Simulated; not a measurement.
## Single-point calculation of TiO (part 2 of 2)

Continued. System: TiO (54 atoms in the cell). Method: DFT PBE, scalar-relativistic, plane waves, PAW, no spin polarisation; cutoff 420 eV, 3×3×2 k-mesh, Gaussian smearing of 0.05 eV. The structure derives from a Materials Project entry.

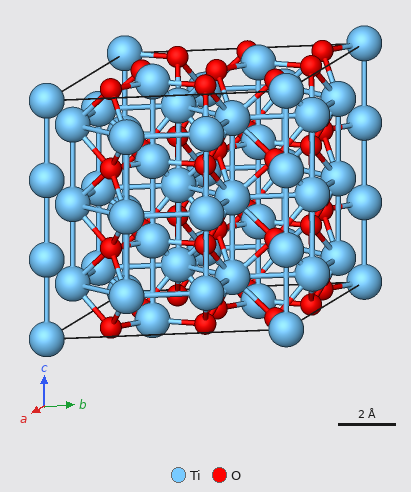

*The structure (ball-and-stick view of the cell of the calculation, seen slightly off an axis). An atom can appear more than once, as a periodic image.*

## Log, continued
```
--- Forces (eV/Å), atoms counted from 1 ---
  atom   1  Ti     0.00000000    -0.00000000     0.00000000
  atom   2  Ti     0.00000000    -0.00000000     0.00000000
  atom   3  Ti     0.00000000    -0.00000000     0.00000000
  atom   4  Ti     0.00000000     0.00000000     0.00000000
  atom   5  Ti     0.00000000     0.00000000     0.00000000
  atom   6  Ti     0.00000000     0.00000000     0.00000000
  atom   7  Ti     0.00000000    -0.00000000     0.00000000
  atom   8  Ti     0.00000000     0.00000000     0.00000000
  atom   9  Ti     0.00000000     0.00000000     0.00000000
  atom  10  Ti    -0.00000000    -0.00000000     0.00000000
  atom  11  Ti    -0.00000000    -0.00000000     0.00000000
  atom  12  Ti     0.00000000    -0.00000000     0.00000000
  atom  13  Ti    -0.00000000     0.00000000     0.00000000
  atom  14  Ti     0.00000000    -0.00000000     0.00000000
  atom  15  Ti    -0.00000000    -0.00000000     0.00000000
  atom  16  Ti     0.00000000     0.00000000     0.00000000
  atom  17  Ti     0.00000000    -0.00000000     0.00000000
  atom  18  Ti     0.00000000     0.00000000     0.00000000
  atom  19  Ti    -0.00000000    -0.00000000    -0.00000000
  atom  20  Ti    -0.00000000    -0.00000000    -0.00000000
  atom  21  Ti    -0.00000000    -0.00000000    -0.00000000
  atom  22  Ti    -0.00000000     0.00000000    -0.00000000
  atom  23  Ti     0.00000000     0.00000000    -0.00000000
  atom  24  Ti    -0.00000000     0.00000000    -0.00000000
  atom  25  Ti    -0.00000000     0.00000000    -0.00000000
  atom  26  Ti    -0.00000000    -0.00000000    -0.00000000
  atom  27  Ti    -0.00000000     0.00000000    -0.00000000
  atom  28  O      0.00481507     0.00833994     0.00000000
  atom  29  O      0.00481507     0.00833994     0.00000000
  atom  30  O      0.00481507     0.00833994     0.00000000
  atom  31  O      0.00481507     0.00833994     0.00000000
  atom  32  O      0.00481507     0.00833994     0.00000000
  atom  33  O      0.00481507     0.00833994     0.00000000
  atom  34  O      0.00481507     0.00833994     0.00000000
  atom  35  O      0.00481507     0.00833994     0.00000000
  atom  36  O      0.00481507     0.00833994     0.00000000
  atom  37  O     -0.00963014     0.00000000    -0.00000000
  atom  38  O     -0.00963014     0.00000000    -0.00000000
  atom  39  O     -0.00963014     0.00000000    -0.00000000
  atom  40  O     -0.00963014     0.00000000    -0.00000000
  atom  41  O     -0.00963014     0.00000000    -0.00000000
  atom  42  O     -0.00963014    -0.00000000    -0.00000000
  atom  43  O     -0.00963014     0.00000000    -0.00000000
  atom  44  O     -0.00963014     0.00000000    -0.00000000
  atom  45  O     -0.00963014     0.00000000    -0.00000000
  atom  46  O      0.00481507    -0.00833994     0.00000000
  atom  47  O      0.00481507    -0.00833994     0.00000000
  atom  48  O      0.00481507    -0.00833994     0.00000000
  atom  49  O      0.00481507    -0.00833994     0.00000000
  atom  50  O      0.00481507    -0.00833994     0.00000000
  atom  51  O      0.00481507    -0.00833994     0.00000000
  atom  52  O      0.00481507    -0.00833994     0.00000000
  atom  53  O      0.00481507    -0.00833994     0.00000000
  atom  54  O      0.00481507    -0.00833994     0.00000000
  max |Σ_I F_I| component: 7.29e-17 eV/Å
--- Band table (eV; the first three rows and the last of 6) ---
  k-point 0: bands = ["-42.2594", "-42.2190", "-42.2190", "-42.2190", "-42.2190", "-42.2150", "-42.2150", "-42.1800", "-42.1778", "-42.1778", ... 71 levels left out ..., "-18.1537", "-18.1537", "-18.1537", "-18.1537", "-18.1431", "-18.1431", "-18.1431", "-18.1431", "-18.1398", "-18.1398", "-18.1398", "-18.1398", "-18.1398", "-18.1398", "-18.1398", "-18.1398", "-18.1234", "-18.1234", "-17.8432", "-17.8432", "-17.8343", "-17.8343", "-17.8343", "-17.8343", "-17.5530", "-17.5530", "-17.5508", "-6.0441", "-5.2312",
      "-5.2312", "-5.1768", "-5.1768", "-5.1768", "-5.1768", "-4.8609", "-4.8609", "-4.8609", "-4.8609", "-4.8268", "-4.8268", "-4.8268", "-4.8268", "-4.8268", "-4.8268", "-4.8268", "-4.8268", "-4.6997", "-4.6997", "-4.6790", "-4.6790", "-4.6790", "-4.6790", "-4.5131", "-4.5131", "6.7721", "7.3947", "7.3947", "7.3947", "7.3947", "7.6751", "7.6751", "7.6751", "7.6751", "7.6751", "7.6751", "7.6751", "7.6751", "7.7287", "7.7287",
      "7.7602", "7.7602", "7.8945", "7.8945", "7.8945", "7.8945", "7.9788", "7.9788", "7.9788", "7.9788", "8.1667", "8.1667", "8.3789", "8.3789", "8.3789", "8.3789", "8.3789", "8.3789", "8.3789", "8.3789", "8.4255", "8.4255", "8.6164", "8.6164", "8.6164", "8.6164", "8.9281", "8.9281", "8.9281", "8.9281", "9.3647", "9.3647", "9.3852", "9.3852", "9.4252", "9.4252", "9.4252", "9.4252", "9.5006", "9.7785",
      "9.7785", "9.7785", "9.7785", "10.0234", "10.0234", "10.0234", "10.0234", "10.0988", "10.0988", "10.1802", "10.1802", "10.1849", "10.1849", "10.1849", "10.1849", "10.2041", "10.2041", "10.2041", "10.2041", "10.2041", "10.2041", "10.2041", "10.2041", "10.4351", "10.4351", "10.5031", "12.6118", "13.6023", "13.6023", "14.2076", "14.2076", "14.2076", "14.2076", "14.3907", "14.3907", "14.3907", "14.3907", "14.5068", "14.5068", "14.5068",
      "14.5068", "14.8021", "14.8021", "14.8021", "14.8021", "14.8021", "14.8021", "14.8021", "14.8021", "15.1993", "15.2100", "15.2100", "15.6434", "15.6434", "16.3584", "16.3584", "16.4709", "16.4709", "16.8009", "16.8009", "16.8074", "16.8074", "16.8074", "16.8074", "16.8074", "16.8074", "16.8074", "16.8074", "16.9895", "16.9895", "16.9895", "16.9895", "17.0107", "17.0107", "17.0107", "17.0107", "17.0691", "17.0691", "17.1881", "17.1996",
      "17.1996", "17.1996", "17.1996", "17.3087", "17.3087", "17.3087", "17.3087", "17.3919", "17.3919", "17.3919", "17.3919"]
  k-point 1: bands = ["-42.2447", "-42.2447", "-42.2053", "-42.2053", "-42.2053", "-42.2053", "-42.2053", "-42.2053", "-42.2053", "-42.2053", ... 71 levels left out ..., "-18.1611", "-18.1611", "-18.1446", "-18.1446", "-18.1446", "-18.1446", "-18.1446", "-18.1446", "-18.1446", "-18.1446", "-18.1414", "-18.1414", "-18.1414", "-18.1414", "-18.1269", "-18.1269", "-18.1269", "-18.1269", "-17.9381", "-17.9239", "-17.9239", "-17.6496", "-17.6496", "-17.6486", "-17.6486", "-17.6486", "-17.6486", "-5.7781", "-5.7781",
      "-5.0570", "-5.0570", "-5.0570", "-5.0570", "-5.0570", "-5.0570", "-5.0570", "-5.0570", "-4.9463", "-4.9189", "-4.9189", "-4.7513", "-4.7513", "-4.7513", "-4.7513", "-4.7373", "-4.7373", "-4.7159", "-4.7159", "-4.7159", "-4.7159", "-4.5669", "-4.5669", "-4.5669", "-4.5669", "7.0791", "7.2212", "7.2212", "7.5324", "7.5324", "7.5324", "7.5324", "7.5324", "7.5324", "7.5324", "7.5324", "7.6901", "7.6901", "7.6901", "7.6901",
      "7.7976", "7.7976", "7.7976", "7.7976", "7.8118", "7.8118", "8.0320", "8.0320", "8.0320", "8.0320", "8.2283", "8.2283", "8.2283", "8.2283", "8.2514", "8.2514", "8.3303", "8.3303", "8.5021", "8.5021", "8.6683", "9.1395", "9.1395", "9.1617", "9.1617", "9.1617", "9.1617", "9.1714", "9.1714", "9.1714", "9.1714", "9.1714", "9.1714", "9.1714", "9.1714", "9.2494", "9.2494", "9.2558", "9.2558", "9.2558",
      "9.2558", "9.7599", "9.7599", "10.0665", "10.0665", "10.0665", "10.0665", "10.0988", "10.0988", "10.0988", "10.0988", "10.1063", "10.1063", "10.1063", "10.1063", "10.1063", "10.1063", "10.1063", "10.1063", "10.2724", "10.3255", "10.3255", "10.3504", "10.3504", "10.3504", "10.3504", "13.7964", "13.7964", "14.0538", "14.0538", "14.0538", "14.0538", "14.0797", "14.0797", "14.5822", "14.5822", "14.5822", "14.5822", "14.5938", "14.5938",
      "14.5960", "14.5960", "14.5960", "14.5960", "14.5960", "14.5960", "14.5960", "14.5960", "14.9061", "14.9061", "14.9061", "14.9061", "15.8217", "15.8217", "16.5196", "16.5196", "16.5196", "16.5196", "16.5847", "16.7593", "16.7593", "16.7593", "16.7593", "16.7880", "16.7880", "16.7880", "16.7880", "16.7880", "16.7880", "16.7880", "16.7880", "16.9730", "16.9730", "16.9730", "16.9730", "17.0698", "17.0698", "17.0810", "17.0810", "17.0810",
      "17.0810", "17.1847", "17.1847", "17.2645", "17.2645", "17.2645", "17.2645", "17.3878", "17.3878", "17.4381", "17.4381"]
  k-point 2: bands = ["-42.2529", "-42.2368", "-42.2304", "-42.2092", "-42.2092", "-42.2077", "-42.2015", "-42.1944", "-42.1944", "-42.1886", ... 71 levels left out ..., "-18.1798", "-18.1745", "-18.1618", "-18.1517", "-18.1517", "-18.1494", "-18.1494", "-18.1482", "-18.1462", "-18.1462", "-18.1455", "-18.1455", "-18.1433", "-18.1433", "-18.1411", "-18.1360", "-18.1360", "-18.1295", "-17.8390", "-17.8390", "-17.8347", "-17.8347", "-17.8340", "-17.8340", "-17.5528", "-17.5525", "-17.5514", "-5.8987", "-5.5370",
      "-5.3524", "-5.1690", "-5.1690", "-5.0846", "-5.0144", "-5.0144", "-4.9256", "-4.9256", "-4.8921", "-4.8687", "-4.8687", "-4.7614", "-4.7614", "-4.7532", "-4.7532", "-4.7258", "-4.7258", "-4.7027", "-4.7027", "-4.6957", "-4.6957", "-4.6268", "-4.6241", "-4.6167", "-4.5419", "6.8429", "7.0303", "7.0580", "7.3821", "7.3821", "7.5178", "7.5178", "7.5616", "7.6103", "7.6103", "7.7107", "7.7154", "7.7154", "7.7684", "7.7684",
      "7.8552", "7.8552", "7.9305", "7.9305", "8.0061", "8.0298", "8.0445", "8.0445", "8.2322", "8.2322", "8.2530", "8.2530", "8.2878", "8.2878", "8.3246", "8.3937", "8.3937", "8.5214", "8.5214", "8.5450", "8.5450", "8.6051", "8.6051", "8.6701", "8.7302", "8.7302", "9.0238", "9.0238", "9.1004", "9.1004", "9.1331", "9.1331", "9.1514", "9.2789", "9.2789", "9.3019", "9.3567", "9.3615", "9.3685", "9.4171",
      "9.5401", "9.5687", "9.6689", "9.7566", "9.7566", "9.8024", "9.8024", "9.9418", "10.0627", "10.0748", "10.1607", "10.1607", "10.2065", "10.2065", "10.2728", "10.3144", "10.3144", "10.3691", "10.3828", "10.3828", "10.4284", "10.4400", "10.4819", "10.5720", "10.5720", "10.7165", "12.7750", "13.2737", "13.5407", "14.0013", "14.0319", "14.2901", "14.3804", "14.3868", "14.3868", "14.3942", "14.3942", "14.4440", "14.4440", "14.4852",
      "14.4852", "14.4925", "14.4925", "14.6017", "14.6017", "14.6365", "15.0819", "15.2872", "15.2872", "15.3019", "15.3019", "15.5642", "15.5642", "16.1931", "16.4030", "16.4785", "16.5107", "16.5107", "16.5147", "16.5391", "16.6023", "16.6293", "16.6293", "16.6377", "16.6377", "16.6606", "16.7600", "16.7600", "16.8068", "16.8068", "16.8702", "16.8702", "16.8731", "16.9678", "16.9826", "17.1212", "17.1767", "17.1767", "17.1879", "17.2288",
      "17.2300", "17.2300", "17.2846", "17.2846", "17.2955", "17.2955", "17.3237", "17.3237", "17.3461", "17.3461", "17.4058"]
  k-point 5: bands = ["-42.2277", "-42.2277", "-42.2277", "-42.2277", "-42.2277", "-42.2277", "-42.1848", "-42.1848", "-42.1848", "-42.1832", ... 71 levels left out ..., "-18.1644", "-18.1644", "-18.1644", "-18.1644", "-18.1644", "-18.1644", "-18.1612", "-18.1612", "-18.1612", "-18.1416", "-18.1416", "-18.1416", "-18.1416", "-18.1416", "-18.1416", "-18.1371", "-18.1371", "-18.1371", "-17.9253", "-17.9253", "-17.9253", "-17.6484", "-17.6484", "-17.6484", "-17.6484", "-17.6484", "-17.6484", "-5.4460", "-5.4460",
      "-5.4460", "-5.4460", "-5.4460", "-5.4460", "-4.9269", "-4.9269", "-4.9269", "-4.8153", "-4.8153", "-4.8153", "-4.8153", "-4.8153", "-4.8153", "-4.7299", "-4.7299", "-4.7299", "-4.7166", "-4.7166", "-4.7166", "-4.6184", "-4.6184", "-4.6184", "-4.6184", "-4.6184", "-4.6184", "7.1784", "7.1784", "7.1784", "7.1784", "7.1784", "7.1784", "7.3035", "7.3035", "7.3035", "7.6582", "7.6582", "7.6582", "7.7594", "7.7594", "7.7594",
      "7.7594", "7.7594", "7.7594", "8.0313", "8.0313", "8.0313", "8.0788", "8.0788", "8.0788", "8.2942", "8.2942", "8.2942", "8.6651", "8.6651", "8.6651", "8.6651", "8.6651", "8.6651", "8.7836", "8.7836", "8.7836", "8.7836", "8.7836", "8.7836", "8.8445", "8.8445", "8.8445", "9.1335", "9.1335", "9.1335", "9.1335", "9.1335", "9.1335", "9.2399", "9.2399", "9.2399", "9.2399", "9.2399", "9.2399", "9.4839",
      "9.4839", "9.4839", "9.4839", "9.4839", "9.4839", "9.6852", "9.6852", "9.6852", "9.8806", "9.8806", "9.8806", "10.0486", "10.0486", "10.0486", "10.0486", "10.0486", "10.0486", "10.5873", "10.5873", "10.5873", "10.6399", "10.6399", "10.6399", "10.6399", "10.6399", "10.6399", "13.9573", "13.9573", "13.9573", "13.9573", "13.9573", "13.9573", "14.0383", "14.0383", "14.0383", "14.4159", "14.4159", "14.4159", "14.4518", "14.4518",
      "14.4518", "14.4518", "14.4518", "14.4518", "14.7997", "14.7997", "14.7997", "14.7997", "14.7997", "14.7997", "15.7920", "15.7920", "15.7920", "16.2265", "16.2265", "16.2265", "16.2265", "16.2265", "16.2265", "16.6868", "16.6868", "16.6868", "16.6868", "16.6868", "16.6868", "16.6913", "16.6913", "16.6913", "16.7619", "16.7619", "16.7619", "16.9438", "16.9438", "16.9438", "16.9438", "16.9438", "16.9438", "17.2639", "17.2639", "17.2639",
      "17.2639", "17.2639", "17.2639", "17.3269", "17.3269", "17.3269", "17.3269", "17.3269", "17.3269", "17.3702", "17.3702"]
```

## Summary

| quantity | value |
| --- | --- |
| outcome | converged |
| space group (tolerance 0.01 Å) | P-62m (189) |
| electrons treated | 486 |
| free energy | −82883.2369 eV |
| Fermi energy | 16.112 eV |
| gap on the k-point mesh | none (metallic) |
| largest force (length of the vector) | 0.010 eV/Å |
| hardware | 8 threads of Intel Xeon (Granite Rapids), 32 GiB of memory available, shared host |
| wall time | 8.8 s (CPU time 66 s) |
| peak memory | 4.1 GiB |

The program warns: the structure was made exactly symmetric.
